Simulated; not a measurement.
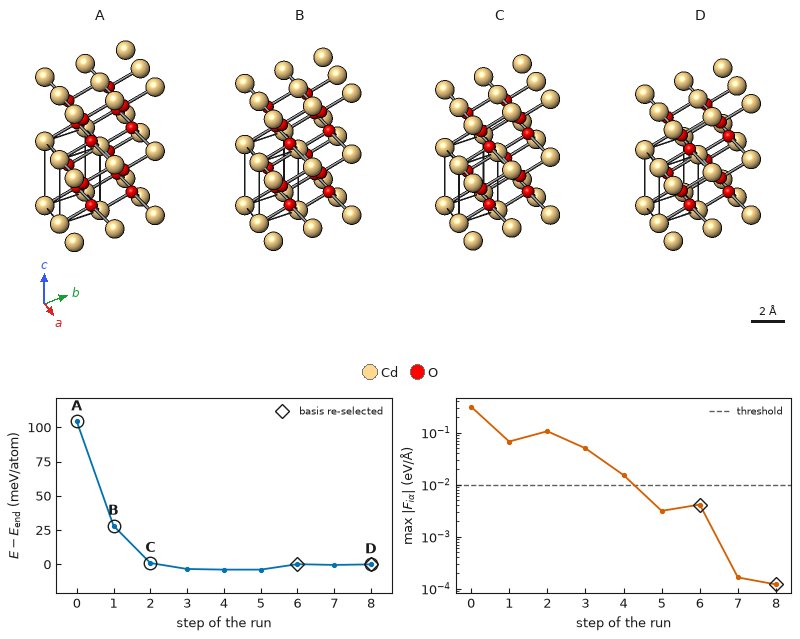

Frames of a relaxation of crystalline CdO₂ (set up in P-3m1), marked on the history of the run. Style: ball-and-stick. Shown: the cell of the calculation, repeated 2 × 2 × 2 with one cell outlined, slightly off an axis.

The run lets cell and atoms move.

Computed with Kohn-Sham DFT of a periodic cell, PBEsol, built-in PAW.

Input file:
```yaml
crystal:
  lattice:
    - [3.4762295762, 0.0, 0.0]
    - [-1.7381147881, 3.0105031223, 0.0]
    - [0.0, 0.0, 4.148076]
  atoms:
    - { symbol: Cd, position: [0.0, 0.0, 0.0] }
    - { symbol: O, position: [0.3333333333, 0.6666666667, 0.244219] }
    - { symbol: O, position: [0.6666666667, 0.3333333333, 0.755781] }
hamiltonian:
  xc: pbesol
  pseudopotentials: { kind: paw }
kpoints:
  mp_grid: { grid: [9, 9, 7] }
scf:
  occupations: { method: fermi_dirac, width: 0.05 }
output:
  forces: true
  stress: true
  eigenvalues: true
relax:
  f_tol: 0.01
  max_steps: 40
  cell: { stress_tol: 0.05 }
```

Command:
```bash
dft run input.yaml --threads 2 --pin off --max-ram 5632MiB --backend cpu --events-out ev --progress --plain --runs-dir out
```

Q: Describe the path.

A: After 6 accepted moves (8 points after the start) the energy has fallen by 104 meV per atom. The largest force component goes from 0.32 to 0.00012 eV/Å. Pressure: −10.58 GPa at the start and −0.04 GPa at the end. At 2 points the geometry stayed and the basis and grid were re-selected for the new cell (energy shift of 4.0 meV per atom at most each time). The largest moves relative to the cell, 0.13 Å, are those of O atoms. Cd stays in place. Cell: a = b 3.476 → 3.354 Å (−3.5 %), c 4.148 → 3.598 Å (−13.3 %). Volume −19.3 %. Some distances before and after: Cd–O 2.248 → 2.185 Å. The space group stays P-3m1 (No. 164). Energy changes below include the shifts from bases selected anew. From step 0 to 1: O atoms move most (0.05 Å), volume −10.8 %, energy −76.2 meV per atom. From step 1 to 2: O atoms move most (0.06 Å), volume −7.4 %, energy −27.2 meV per atom. From step 2 to 8: O atoms move most (0.02 Å), volume −2.3 %, energy −1.0 meV per atom.

| step | E − E(0), meV/atom | largest force component, eV/Å | pressure, GPa | volume, Å³/atom | note |
| --- | --- | --- | --- | --- | --- |
| 0 | 0.00 | 0.3162 | -10.58 | 14.470 |  |
| 1 | -76.18 | 0.0675 | -4.07 | 12.914 |  |
| 2 | -103.34 | 0.1065 | 0.27 | 11.959 |  |
| 3 | -107.71 | 0.0501 | 1.77 | 11.522 |  |
| 4 | -108.18 | 0.0153 | 0.07 | 11.756 |  |
| 5 | -108.18 | 0.0031 | 0.03 | 11.761 |  |
| 6 | -104.20 | 0.0041 | -0.61 | 11.761 | same geometry, new basis |
| 7 | -104.74 | 0.0002 | 0.00 | 11.681 |  |
| 8 | -104.34 | 0.0001 | -0.04 | 11.681 | same geometry, new basis |

Cost: the PBEsol cell relaxation behind this (3 atoms in its input) took 17 s on 2 threads of Arm Neoverse V1, with a peak memory of 0.37 GiB. The host was shared, and the program was a development build.
